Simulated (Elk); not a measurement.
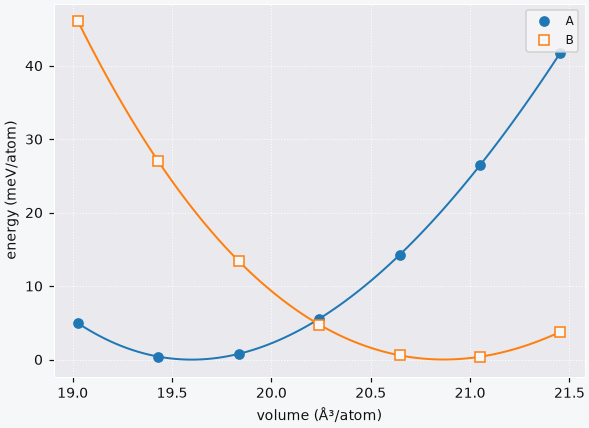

The figure compares two calculations of the energy against volume, each curve from its own zero. The first is for GaP, space group F-43m (No. 216).

The cell holds 2 atoms.

Calculation (Elk 11.2.3 (patched build)): all-electron LAPW DFT, no spin polarisation; energies at scaled volumes of the given cell, shape and fractions fixed, counted from the fit's minimum, third-order Birch-Murnaghan fit. Level: LDA.

```json
{"setting": "k mesh", "value": "8×8×8"}
{"setting": "occupations", "value": "Fermi–Dirac"}
{"setting": "smearing width", "value": "0.05 eV"}
{"setting": "potentials", "value": "APW+lo converged"}
{"setting": "program settings", "value": "rgkmax 10"}
```

In the second, the level changes from LDA to PBE.

**Which of A and B is the second calculation, and what did the change do?**

B. The equilibrium volume rises from 19.60 to 20.87 Å³/atom (+6.5 %) and the bulk modulus falls from 90.0 to 76.8 GPa (−15 %). As usual, the local density approximation binds more tightly than this gradient-corrected functional.

V0 and the bulk modulus come from third-order Birch–Murnaghan fits.

Wall-clock times with 2 atoms in the input: LDA equation of state, 8.7 min on 4 threads of Arm Neoverse V2; PBE single point, 11 min on 4 threads of Arm Neoverse V1. Launch command: `OMP_NUM_THREADS=4 elk`. The times give a sense of scale, and aren't a controlled comparison. The hosts were shared with other jobs, which can slow a run.
